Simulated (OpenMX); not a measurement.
## A series of single points on LuSb

System: LuSb (Fm-3m, 2 atoms in the cell).
Method: Kohn-Sham DFT of a periodic cell, PBE, OpenMX 2013 PBE set, no spin polarisation (OpenMX 3.8.5).

The 7 runs differ only in the geometry, by an even scaling of the cell at fixed fractional positions. The structure derives from a Materials Project entry.

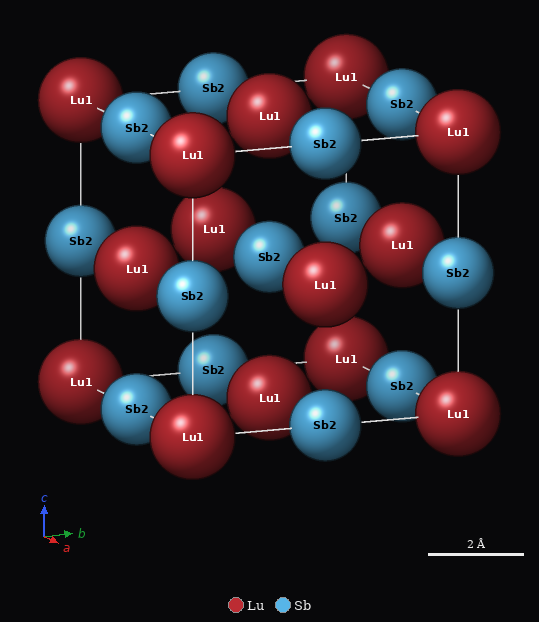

Figure 1. The structure of run 4 (spheres-only view of the cell 4 times as large as that of the calculation, set on its symmetry axes, seen slightly off an axis; atoms are numbered from 1 in the order of the input). An atom can appear more than once, as a periodic image.

**Input of run 4**
```
System.CurrrentDirectory             ./
System.Name                          LuSb
DATA.PATH                            ./DFT_DATA13
level.of.stdout                      1
level.of.fileout                     1
Species.Number                       2
<Definition.of.Atomic.Species
  Lu  Lu8.0-s3p2d2f1         Lu_PBE13
  Sb  Sb7.0-s3p2d2           Sb_PBE13
Definition.of.Atomic.Species>

Atoms.Number                         2
Atoms.SpeciesAndCoordinates.Unit     FRAC
<Atoms.SpeciesAndCoordinates
    1  Lu    0.0000000000    0.0000000000    0.0000000000   5.500  5.500
    2  Sb    0.5000000000    0.5000000000    0.5000000000   7.500  7.500
Atoms.SpeciesAndCoordinates>

Atoms.UnitVectors.Unit               Ang
<Atoms.UnitVectors
     0.0000000000    3.0393308489    3.0393308489
     3.0393308489    0.0000000000    3.0393308489
     3.0393308489    3.0393308489    0.0000000000
Atoms.UnitVectors>

scf.XcType                           GGA-PBE
scf.SpinPolarization                 off
scf.ElectronicTemperature            580.226
scf.energycutoff                     500.0
scf.maxIter                          100
scf.EigenvalueSolver                 band
scf.Kgrid                            9 9 9
scf.Mixing.Type                      rmm-diisk
scf.Init.Mixing.Weight               0.05
scf.Min.Mixing.Weight                0.001
scf.Max.Mixing.Weight                0.3
scf.Mixing.History                   25
scf.Mixing.StartPulay                8
scf.criterion                        1.0e-8
scf.stress.tensor                    on
MD.Type                              nomd
```

Command:
```bash
openmx LuSb.dat -nt 1 > LuSb.std
```

Run 3 has the same physical settings and fractional positions; its lattice vectors (Å) are:
```
   0.000000    3.018932    3.018932
   3.018932    0.000000    3.018932
   3.018932    3.018932    0.000000
```

**Results, with one run withheld**

| run | volume per atom (Å³) | free energy per atom, from the lowest run given (meV) |
| --- | --- | --- |
| 1 | 26.391 | 47.58 |
| 2 | 26.953 | 26.67 |
| 3 | 27.514 | ? |
| 4 | 28.076 | 3.55 |
| 5 | 28.637 | 0.00 |
| 6 | 29.199 | 1.45 |
| 7 | 29.760 | 7.08 |

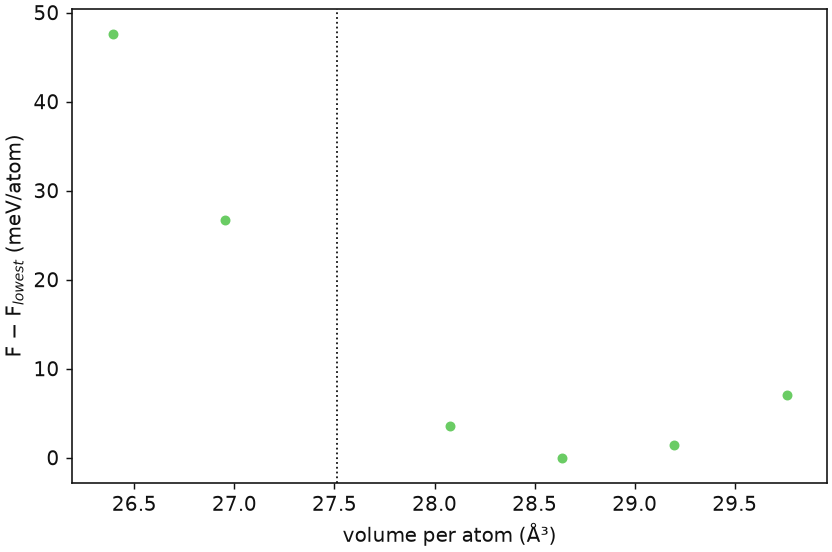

Figure 2. Free energy per atom of the runs given; the dotted line marks run 3.

What should run 3 give?

A cubic polynomial in V^(−2/3) (the Birch–Murnaghan form), fitted to the 6 runs given, misses them by at most 0.07 meV per atom. With x = V^(−2/3) − 0.10812 Å⁻², it reads F = 2.9705 + 3819 x + 1.2136e+06 x² − 5.9596e+05 x³ (meV per atom). At run 3 it gives 12.21 meV per atom, and the run itself gives 12.18. The fit has its minimum at 28.753 Å³ per atom, where V d²F/dV² gives 68.4 GPa: the bulk modulus at this level, since symmetry fixes the shape and the positions.

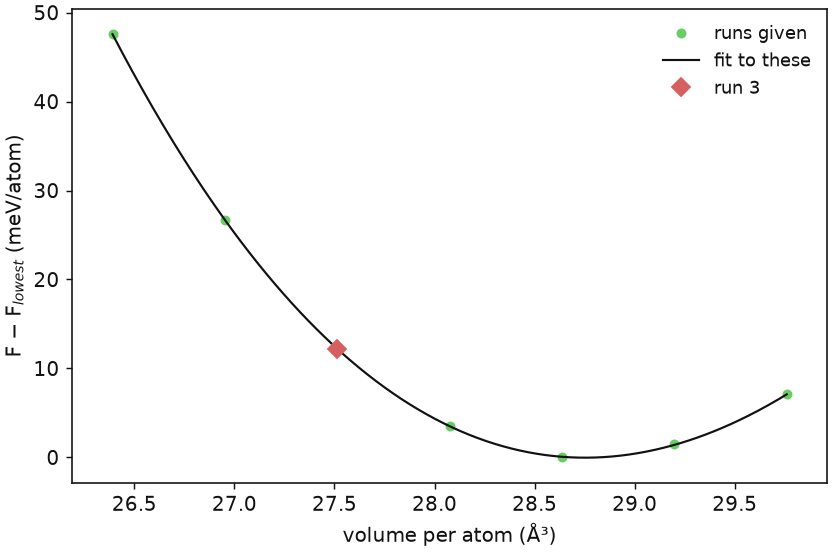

Figure 3. The fit and the withheld run.

**Some lines of the output (run 3)**
```
[...]
  Cell_Volume =    371.352637774575 (Bohr^3)
        Total energy (Hartree) at MD = 1
   kloop=0
   kloop=1
   kloop=364
```

Notes: Points of doubt noted for this run: few d functions beyond semicore. With a small basis of atomic orbitals these values can differ much from converged plane-wave results.

Cost: 7 timed runs behind this (PBE single point; inputs of 2 atoms) took 88 s to 1.8 min of wall time each (median 1.7 min), on one thread of AMD EPYC 9R45 (Zen 5). The hosts were shared, so the times are rough.
